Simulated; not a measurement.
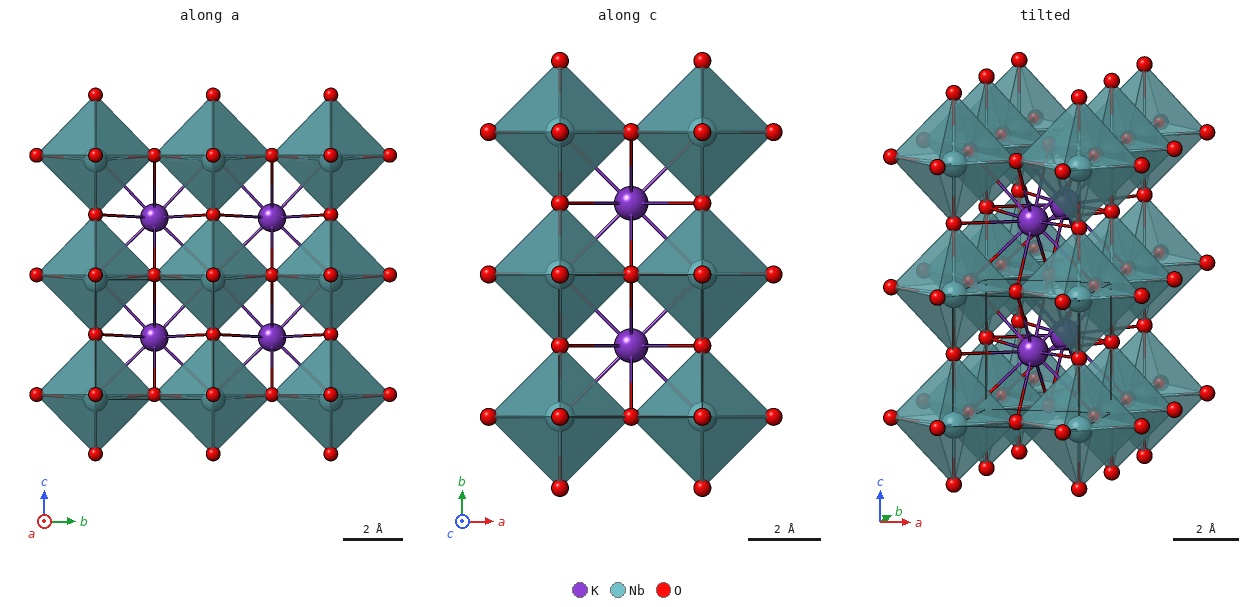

We look at a polyhedral model of the crystal along the a axis, along the c axis and slightly off an axis. The picture spans 1×2×2 cells, one conventional unit cell being drawn with solid lines. Some atoms of the next cells are drawn as well. Cell: a = 3.996 Å, b = 3.996 Å, c = 4.063 Å, α = 90.00°, β = 90.00°, γ = 90.00°.

Describe the arrangement of the atoms.

- The formula is KNbO3.
- The lattice is primitive tetragonal and the space group P4mm (No. 99).
- It has 5 atoms to the cell (1 K, 1 Nb, 3 O).
- The polyhedra are NbO6 octahedra; they share corners.
- The K atoms are each bonded to twelve O in a cuboctahedral arrangement at about 2.8 to 2.9 Å. Nb is linked to six O in a distorted octahedral arrangement at about 1.9 to 2.2 Å. The coordination shell of O holds four K and two Nb in a distorted octahedral arrangement (about 2.8 to 2.9 Å to K, 1.9 to 2.2 Å to Nb).
- The bonds build a three-dimensional framework.

Its origin is a structure as deposited in the Crystallography Open Database. Earlier steps of the study may have refined or changed the cell and positions. It was set up as input for a calculation with the program.

Cost: the PBEsol single point behind this (5 atoms in its input) was stopped at its time limit after 7.2 s of wall time on one thread (processor not recorded). The program was a development build.
